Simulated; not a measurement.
System: Si₂W, space group I4/mmm (No. 139).

Input file:
```
crystal:
  lattice:
    - [-1.6143511925, 1.6143511925, 3.936884937]
    - [1.6143511925, -1.6143511925, 3.936884937]
    - [1.6143511925, 1.6143511925, -3.936884937]
  atoms:
    - { symbol: Si, position: [0.33444006, 0.33444006, 0.0] }
    - { symbol: Si, position: [0.66555994, 0.66555994, 0.0] }
    - { symbol: W, position: [0.0, 0.0, 0.0] }
basis:
  ecutwfc: 420
kpoints:
  mp_grid: { grid: [20, 20, 20] }
hamiltonian:
  xc: pbe
scf:
  occupations: { method: fermi_dirac, width: 0.15 }
output:
  eigenvalues: true
phonons:
  method: dfpt
  eigenvectors: true
```

Command:
```bash
dft run input.yaml --threads 1 --pin off --max-ram 2560MiB --backend cpu --events-out ev --progress --plain --runs-dir out
```

How it was computed, with an electronic-structure code: harmonic phonon frequencies at the zone centre with atoms at rest in the given cell, without the long-range term of polar modes, the three translations left out, imaginary frequencies are negative; plane waves with PAW datasets, Γ-centred k mesh. Level: PBE, no spin polarisation.

- wave cutoff: 420 eV
- k mesh: 20×20×20
- occupations: Fermi–Dirac
- smearing width: 0.15 eV
- pressure: 0 GPa
- phonon method: linear response

Predict the zone-centre optical phonon frequencies (the three acoustic modes are left out).

No frequency is imaginary, so the structure is stable to these displacements (zone-boundary modes weren't tested here). The highest mode lies at 432.2 cm⁻¹. The optical modes lie at 252.9 (×2), 295.4, 328.0 (×2), 432.2 cm⁻¹.

```tsv
frequency (cm⁻¹)
252.9
252.9
295.4
328.0
328.0
432.2
```

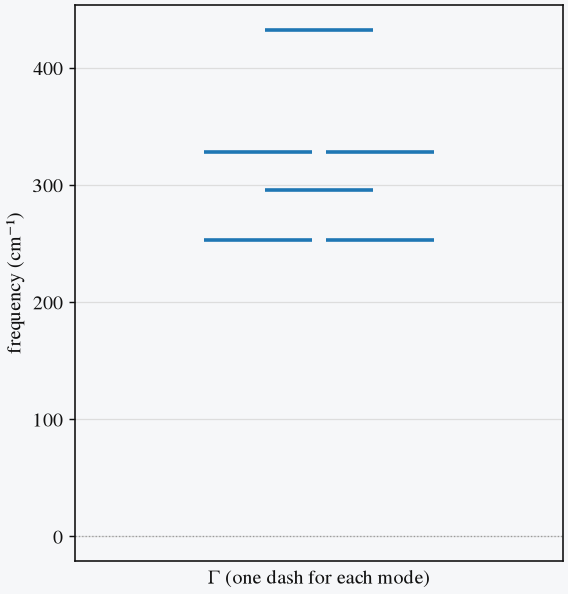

Keep in mind: metal sensitive to the k mesh.

The PBE phonon run behind this took 4.1 min (wall time) on one thread of AMD EPYC 9R45 (Zen 5), with a peak memory of 1.9 GiB. The host was shared, and the program was a development build.
